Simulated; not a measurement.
Read the following structure.

```
CELL_PARAMETERS angstrom
4.32242 0.00000 0.00000
-2.16121 3.74332 0.00000
0.00000 0.00000 7.04149
ATOMIC_POSITIONS crystal
La 0.00000 0.00000 0.00000
Al 0.33333 0.66667 0.63820
Al 0.66667 0.33333 0.36180
Ge 0.36110 0.66667 0.27007
Ge 0.66667 0.33333 0.72993
```

**Summarise the structure in words.**

The stoichiometry is LaAl2Ge2. The atoms as placed leave only P1. It is a distorted form of a primitive hexagonal structure, space group P-3m1 (No. 164) within 0.25 Å: CaAl₂Si₂ type. The cell comprises 1 formula unit: 1 La, 2 Al, 2 Ge. Each La has six Ge in an octahedral arrangement at 3.06 to 3.22 Å. The coordination shell of Al holds four Ge in a distorted tetrahedral arrangement at 2.48 to 2.68 Å. Each Ge atom is coordinated by four Al and three La (2.48 to 2.68 Å to Al, 3.06 to 3.22 Å to La). The bonds build a three-dimensional framework.

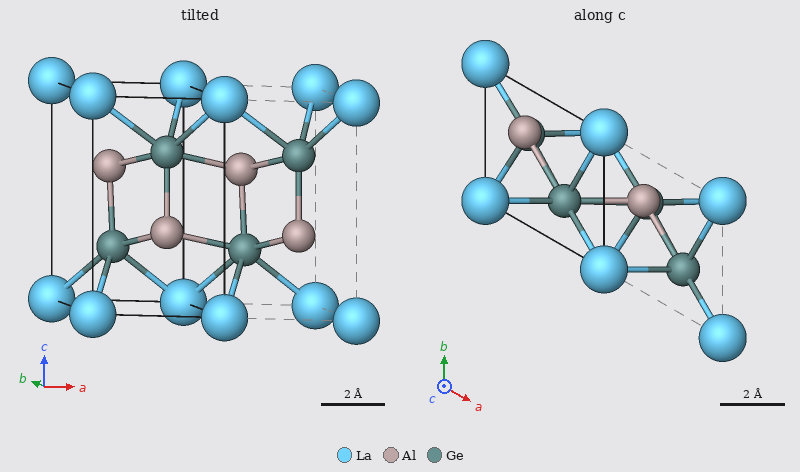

View slightly off an axis and along the c axis, drawn as a ball-and-stick model. A block of 2×1×1 cells is shown, with one unit cell in solid outline.

Its origin is a structure as deposited in the Crystallography Open Database. The cell was then strained or its atoms displaced on purpose. The program was used for an electronic-structure calculation on it.

At this level of theory the cell isn't at rest (force components up to 0.9 eV/Å), so its distances can differ from those at equilibrium, the more so the softer the solid.

Run time: a run of the PBE single point behind this (5 atoms in its input) needed 42 s of wall time on 4 threads of Intel Xeon at 2.5 GHz (Skylake/Cascade Lake), with a peak memory of 0.67 GiB. The command was `dft run input.yaml --threads 4 --pin off --max-ram 8192MiB --backend cpu --events-out ev --progress --plain --runs-dir out`. The host was shared with other jobs. The program was a development build.
